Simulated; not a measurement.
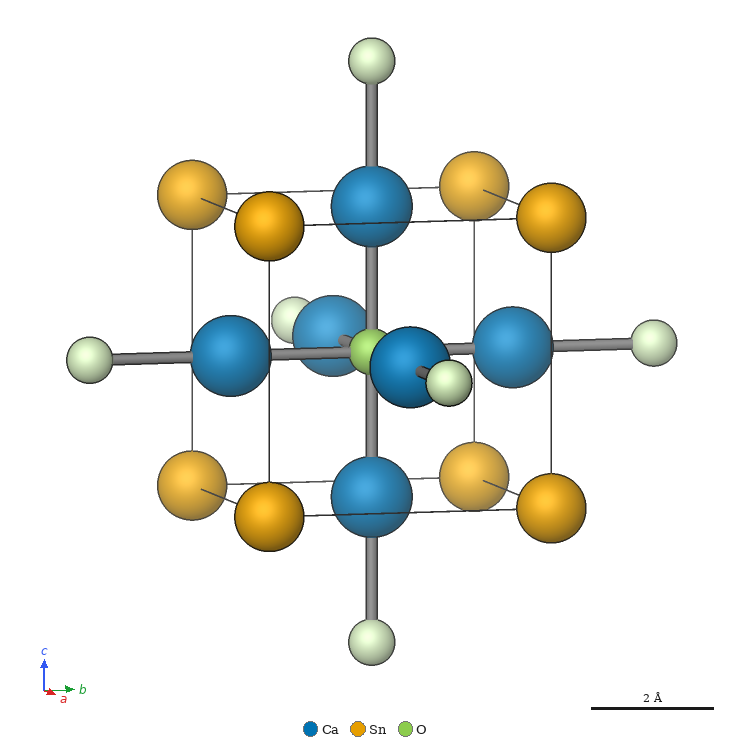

Drawn in the ball-and-stick manner and seen slightly off an axis. The lines enclose the conventional unit cell; boundary atoms appear with their images. Bonded atoms from the next cells complete the picture, in fainter colours.

Ca3SnO, space group Pm-3m (No. 221), a = 4.82 Å, b = 4.82 Å, c = 4.82 Å, α = 90.00°, β = 90.00°, γ = 90.00°.

Results below were computed with DFT r2SCAN, scalar-relativistic, plane waves, PAW; the settings were plane waves to 500 eV, an 8×8×8 grid in reciprocal space, Gaussian smearing of 0.01 eV, no spin polarisation.

Is the electronic structure metallic or gapped?

A semiconductor at this level, with a gap of 0.14 eV.

What is the computed pressure?

The computed pressure is 0.0 GPa, close to zero.

The initial geometry was a structure as deposited in the Crystallography Open Database, with elements exchanged, so it need not be a known form of the compound. Earlier steps of the study, as a rule a relaxation of our own, may have changed the cell and positions, so they can lie some per cent off the listed ones. The program was used for an electronic-structure calculation on it.

Timing: the run behind this (5 atoms in its input, 2 SCF iterations) took 18 s of wall time on one thread of Arm Neoverse V2, with a peak memory of 0.6 GiB. Launch command: `dft run input.yaml --threads 1 --pin off --max-ram 2560MiB --backend cpu --events-out ev --progress --plain --runs-dir out`. The host was shared, so the time is rough. The program was a development build.
